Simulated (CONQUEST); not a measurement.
Ti: density-of-states run

Ti (Cmcm, 4 atoms in the cell), computed with Kohn-Sham DFT of a periodic cell, B86bPBE, PseudoDojo NC PBE, no spin polarisation (CONQUEST 1.3).

The structure derives from an entry of the Crystallography Open Database. It belongs to a series of runs on one base structure; here: edges of the box strained at random at fixed volume.

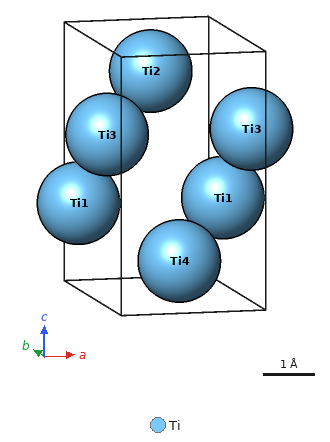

The structure (spheres-only view of the cell of the calculation, seen slightly off an axis; atoms are numbered from 1 in the order of the input).

## The input
```
IO.Title Ti
IO.Coordinates coords.dat
IO.FractionalAtomicCoords T
IO.Iprint 2
IO.Iprint_init 1
General.NumberOfSpecies 1
General.PseudopotentialType hamann
General.DistanceUnits A
General.FunctionalType -105130
General.DifferentFunctional T
AtomMove.TypeOfRun static
AtomMove.FullStress T
Grid.GridCutoff 100
DM.SolutionMethod diagon
Diag.MPMesh T
Diag.GammaCentred T
Diag.MPMeshX 8
Diag.MPMeshY 5
Diag.MPMeshZ 5
Diag.kT 0.00183747
minE.SCTolerance 1e-6
SC.MaxIters 100
IO.AtomChargeOutput T
IO.writeDOS T
IO.write_proj_DOS T
%block ChemicalSpeciesLabel
1 47.880 Ti
%endblock
```

Run on 1 thread of AMD EPYC (Zen 5), 176 GiB of memory available, shared host.

Command:
```bash
Conquest, then PostProcessCQ with the Process lines added to Conquest_input
```

## The program's output
```
Simulation cell dimensions:     2.9417 A  x     4.6372 A  x     5.1713 A

      Atomic coordinates (A )
         Atom         X         Y         Z  Species
            1    0.0000    6.5723    3.2574        1
            2    2.7795    6.5723    8.1436        1
            3    0.0000    2.1908    6.5149        1
            4    2.7795    2.1908    1.6287        1

         Monkhorst-Pack mesh:   8 x   5 x   5 gamma-centred
        This calculation includes non-local pseudopotentials,
         with a maximum core radius of      8.22691935

    Job title: Ti
    Job to be run: static calculation

    Ground state search:
      Support functions represented with PAO basis
      1:1 PAO to SF mapping
      Non-spin-polarised electrons
      Solving for the K matrix using diagonalisation
      Using Fermi-Dirac smearing

    Integration grid size:     32 x   40 x   48

    Integration grid spacing:  0.092 A  x 0.116 A  x 0.108 A

    Number of species:  1
    --------------------------------------------------------
    |   #  mass (au)  Charge (e)  SF Rad (A )  NSF  Label  |
    --------------------------------------------------------
    |   1     47.880      12.000        4.521   10  Ti     |
    --------------------------------------------------------
          SCF tolerance:                 0.00000100
          SCF iterations:               100

    LibXC version:  6. 2. 2
    Using the GGA functional Becke 86 with modified gradient correction
    Using the GGA functional Perdew, Burke & Ernzerhof

           radial cut-off to be used is taken to be max PAO cut-off radius for this species:    8.226919

           greatest ang. mom. for making density from PAOs:  2
    Minimum blocs/proc is      960. Maximum blocs/proc is      960
    set_atom_dens: In set_atomic_density, electrons :      48.000000000000
 matrix_size & matrix_size_padH =           40          40

    Screened ion int: energy:    -183.083139419297 Ha

    new_SC_potl: Starting.  Tolerance:  0.10000E-05

    PulayMixSC: Starting Pulay mixing, A_up =  0.500 A_dn =  0.500
    PulayMixSC: Spin non-polarised calculation.
          Harris-Foulkes Energy            :      -237.319857812472151 Ha
          GroundState Energy (E-(1/2)TS)   :      -237.320666441050861 Ha
          Free Energy (E-TS)               :      -237.321475069629571 Ha
          DFT Total Energy                 :      -237.296633443102536 Ha
          Total number of electrons        :        48.000000000000746
    PulayMixSC: Pulay iteration     1 residual:              0.18198E-02
          Harris-Foulkes Energy            :      -237.304102563336500 Ha
          GroundState Energy (E-(1/2)TS)   :      -237.304865756350068 Ha
          Free Energy (E-TS)               :      -237.305628949363637 Ha
          DFT Total Energy                 :      -237.301014747175884 Ha
          Total number of electrons        :        48.000020758588903
    PulayMixSC: Pulay iteration     2 residual:              0.72941E-03
          Harris-Foulkes Energy            :      -237.301665325609576 Ha
          GroundState Energy (E-(1/2)TS)   :      -237.302411369177065 Ha
          Free Energy (E-TS)               :      -237.303157412744525 Ha
          DFT Total Energy                 :      -237.301663268227657 Ha
          Total number of electrons        :        48.000034943458203
    PulayMixSC: Pulay iteration     3 residual:              0.87393E-04
          Harris-Foulkes Energy            :      -237.301664450440114 Ha
          GroundState Energy (E-(1/2)TS)   :      -237.302410215370969 Ha
          Free Energy (E-TS)               :      -237.303155980301824 Ha
          DFT Total Energy                 :      -237.301663771477564 Ha
          Total number of electrons        :        48.000035211338457
    PulayMixSC: Pulay iteration     4 residual:              0.95026E-05
          Harris-Foulkes Energy            :      -237.301664067523319 Ha
          GroundState Energy (E-(1/2)TS)   :      -237.302410080571889 Ha
          Free Energy (E-TS)               :      -237.303156093620458 Ha
          DFT Total Energy                 :      -237.301664055110791 Ha
          Total number of electrons        :        48.000034128420651
    PulayMixSC: Pulay iteration     5 residual:              0.13966E-05
          Harris-Foulkes Energy            :      -237.301663614255745 Ha
          GroundState Energy (E-(1/2)TS)   :      -237.302409596529145 Ha
          Free Energy (E-TS)               :      -237.303155578802546 Ha
          DFT Total Energy                 :      -237.301663614175368 Ha
          Total number of electrons        :        48.000035882394663
    PulayMixSC: Pulay iteration     6 residual:              0.21712E-06
    PulayMixSC: Reached SCF tolerance of  0.21712E-06 after      6 iterations
      | Number of electrons      =        48.000036
      |* band energy as 2Tr[K.H] =       -56.520132351225229 Ha
      |  screened ion-ion energy =      -183.083139419297311 Ha
      |  Ha correction           =        -1.900578675892372 Ha
      |  XC correction           =         4.202189256900517 Ha
      | GS Energy as E-(1/2)TS   =      -237.302409596529145 Ha
      | Free Energy as E-TS      =      -237.303155578802546 Ha
      |* Harris-Foulkes energy   =      -237.301663614255745 Ha
      |* DFT total energy        =      -237.301663614175368 Ha
      |  estimated accuracy      =        -0.000000000080377 Ha
    get_E_and_F: Change in energy during last step of electronic optimisation:  0.45327E-06

    BIBLIOGRAPHY: Please consider citing the following references in the conquest.bib file

    CONQUEST:         Bowler2002pt, Miyazaki2004, Nakata2020
    Basis:            Bowler2019
    DM:               Bowler:2006xr
    Pseudopotentials: Hamann2013, Bowler2019
    XC references from LibXC:
      A. D. Becke.,  J. Chem. Phys. 84, 4524 (1986)
      J. P. Perdew, K. Burke, and M. Ernzerhof.,  Phys. Rev. Lett. 77, 3865 (1996)

    Warnings written to file Conquest_warnings; please check
```

## File coords.dat
```
    2.9416750000     0.0000000000     0.0000000000
    0.0000000000     4.6372040000     0.0000000000
    0.0000000000     0.0000000000     5.1712980000
4
  0.0000000000   0.7500000000   0.3333333330 1 T T T
  0.5000000000   0.7500000000   0.8333333330 1 T T T
  0.0000000000   0.2500000000   0.6666666670 1 T T T
  0.5000000000   0.2500000000   0.1666666670 1 T T T
```

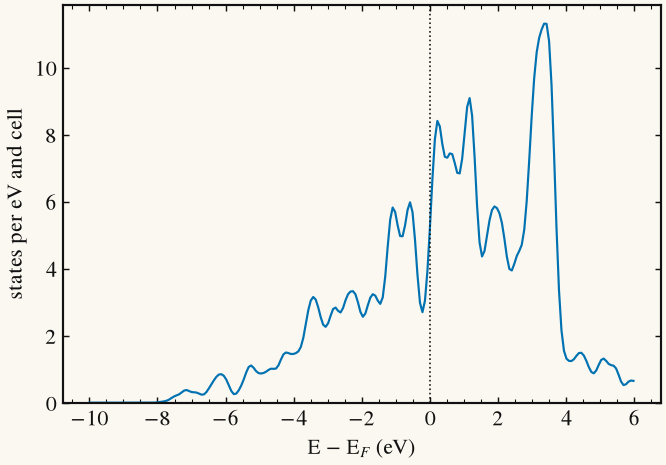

Density of states from the levels on the mesh of the run, whose fine structure reflects that mesh, with energies from the Fermi level of the run. At the top of the window the curve may fall because the computed bands end.

## Key numbers

| quantity | value |
| --- | --- |
| outcome | converged |
| space group (tolerance 0.01 Å) | Cmcm (63) |
| electrons treated | 48 |
| free energy | −6457.3478 eV |
| Fermi energy of the self-consistent step | −5.731 eV |
| gap on the k-point mesh | none (metallic) |
| wall time | 16 s |
| peak memory | 0.42 GiB |

## Notes

Further notes kept with the run: read_and_write: Functional in input file differs to pseudopotential but proceeding: -105130 101. Points of doubt noted for this run: output prints bohr positions as angstrom; potential of other functional; small atomic basis.
